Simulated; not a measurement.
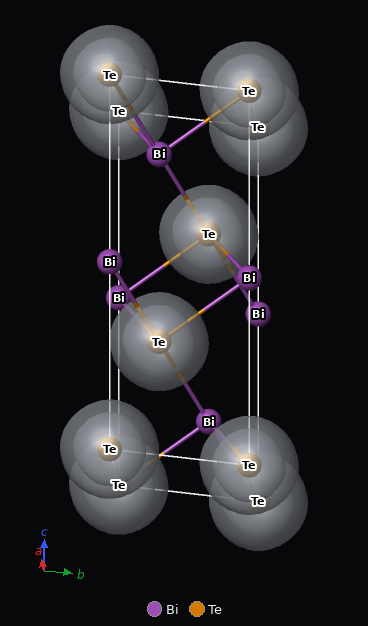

Figure. BiTe. Isosurface of the electron localisation function at 0.55 (grey), seen at an oblique angle. Only the valence region is drawn (cores and ρ < 0.01 e/Å³ removed). Sticks mark near contacts.

Space group R-3m; a cell that goes back to a database of computed crystals (as listed there, or changed since), not necessarily the ambient phase; computed without spin polarisation.

All numbers below come from an electronic-structure code, DFT PBE, scalar-relativistic, plane waves, PAW.

Core electrons are frozen (PAW), and the valence fields are smoothed inside the atomic spheres.

**Describe the localisation domains.**

The surface consists of three regions wrapped around Te (the valence shell of each), counted in one cell of 6 atoms. Regions shared between cells count once. Profiles from the grid: Bi–Te (3.23 Å): the ELF peaks at about 0.60 in the valence shell of Te, 1.3 Å from its nucleus, and drops to about 0.35 between the two atoms.

Run time: a run of the PBE single point behind this (2 atoms in its input) took 17 s (wall time) on one thread of Arm Neoverse V1, with a peak memory of 0.47 GiB. The host was shared, and the program was a development build.
